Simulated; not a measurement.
# SnO: what the fields show

```
Sn O
1.0
     2.69239   -2.69239    0.00000
     2.69239    2.69239    0.00000
     0.00000    0.00000    9.88135
Sn O
4 4
Direct
  0.75009 0.24991 0.86610
  0.24991 0.75009 0.13390
  0.74991 0.25009 0.36610
  0.25009 0.74991 0.63390
  0.24990 0.25010 0.25000
  0.75010 0.74990 0.75000
  0.25010 0.24990 0.75000
  0.74990 0.75010 0.25000
```

Space group P4/nmm; a cell that goes back to a database of computed crystals (as listed there, or changed since), not necessarily the ambient phase.

Theory: DFT r2SCAN, scalar-relativistic, plane waves, PAW.

In a PAW calculation such maps are meaningful between the atoms, not at the nuclei.

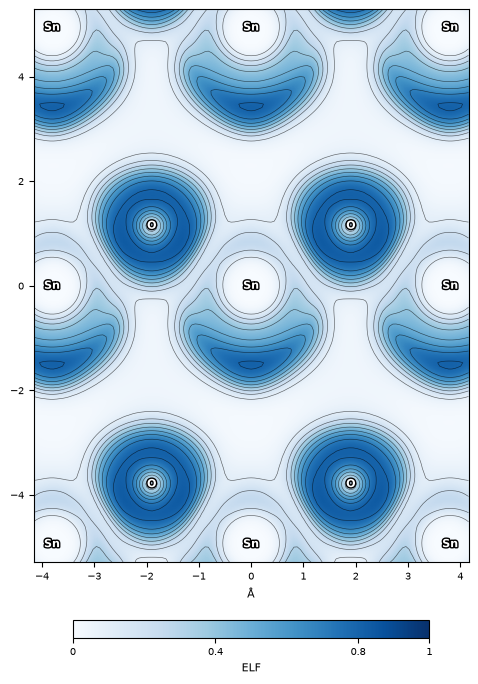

Figure 1. Electron localisation function on the (100) plane of the calculation cell.

### What does the map show?

- Atoms in the plane: Sn and O.
- Sn–O (2.22 Å): the ELF peaks at about 0.85 in the valence shell of O, 0.6 Å from its nucleus, and is about 0.20 at the midpoint (no shared electron pair shows on this line).

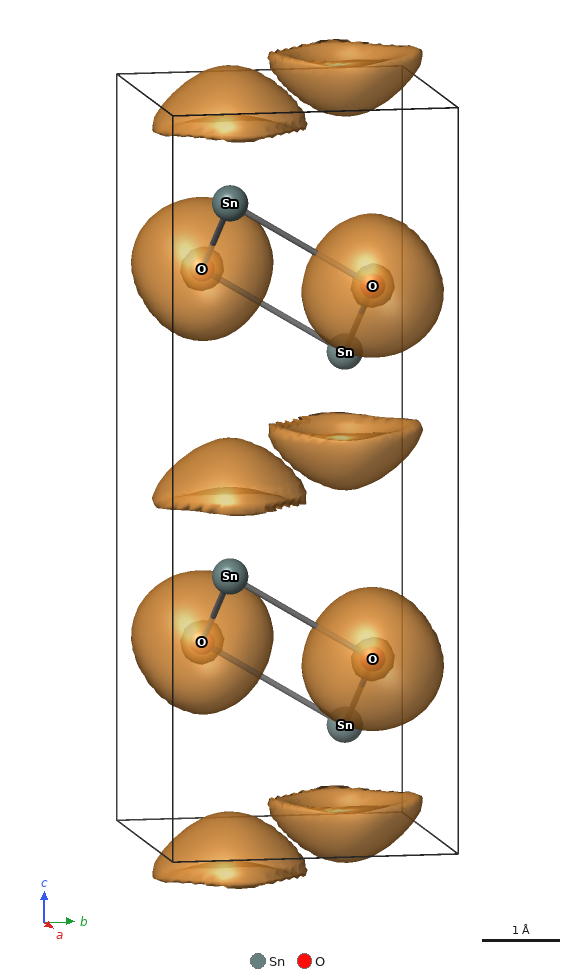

Figure 2. Isosurface of the ELF at 0.6 (orange), seen slightly off an axis. Only the valence region is drawn (cores and ρ < 0.01 e/Å³ removed). Sticks mark near contacts.

### Where are the electrons localised?

At this value the surface marks out four lobes on Sn, pointing away from the bonds (lone pairs) and four regions wrapped around O (the valence shell of each), counted in one cell of 8 atoms. Any copies at cell faces, edges or corners count once.

### Does the calculation give a band gap?

It is gapped, with a Kohn–Sham gap of 0.37 eV on the k-point mesh (the band edges may lie off the mesh, which would make the gap smaller).

Timing: a run of the r2SCAN cell relaxation behind this (8 atoms in its input) took 1.9 min (wall time) on 2 threads of Arm Neoverse V1, with a peak memory of 1 GiB. Command: `dft run input.yaml --threads 2 --pin off --max-ram 5120MiB --backend cpu --events-out ev --progress --plain --runs-dir out`. The host was shared, so the time is rough. The program was a development build.
